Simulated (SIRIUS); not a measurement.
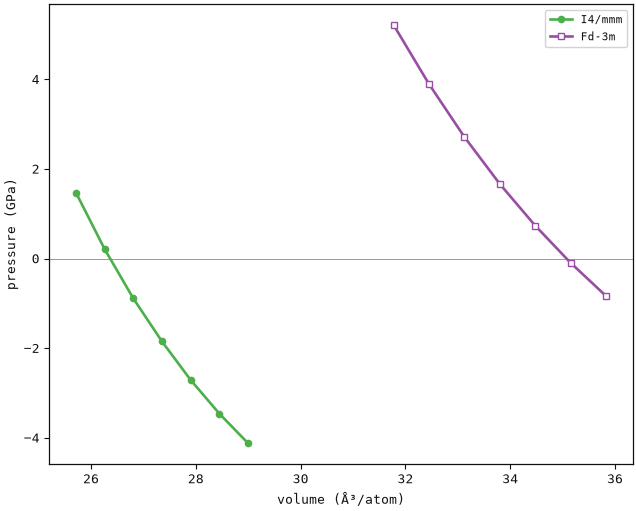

The picture above shows the pressure against volume, with one curve for each structure, for Sn.

Method: plane-wave DFT, no spin polarisation; energies at scaled volumes of the given cell, shape and fractions fixed, counted from the fit's minimum, third-order Birch-Murnaghan fit (SIRIUS 7.12.0). Level: PBEsol.

occupations Fermi–Dirac; smearing width 0.05 eV; potentials dojo sr pbesol 0.4.1 standard; wave cutoff 983 eV; density cutoff 3932 eV.

Settings that differ: I4/mmm: k mesh 10×10×10; Fd-3m: k mesh 7×7×7.

Order the curves by fitted equilibrium volume, smallest first.

Answer. I4/mmm 26.368, Fd-3m 35.078 Å³/atom.

Order the curves by fitted bulk modulus, smallest first.

Answer. Fd-3m 41.2, I4/mmm 55.0 GPa.

For I4/mmm: read off the course of the pressure.

Answer. It falls from 1.47 GPa at volume 25.71 Å³/atom to −4.12 GPa at 28.99 Å³/atom, and changes sign near 26.36 Å³/atom.

For Fd-3m: read off the course of the pressure.

Answer. It falls from 5.21 GPa at volume 31.77 Å³/atom to −0.84 GPa at 35.83 Å³/atom, and changes sign near 35.07 Å³/atom.

Note: the atomic fractions, and in a volume scan the shape, are frozen while scaling, which makes layered, chain and framework solids too stiff.

Time and hardware: of two timed runs behind this (PBEsol equation of state), the shorter took 3.4 min of wall time and the longer 7.1 min, on one thread of AMD EPYC 7R43 (Zen 3) or Intel Xeon Platinum 8488C (Sapphire Rapids). The hosts were shared with other jobs.
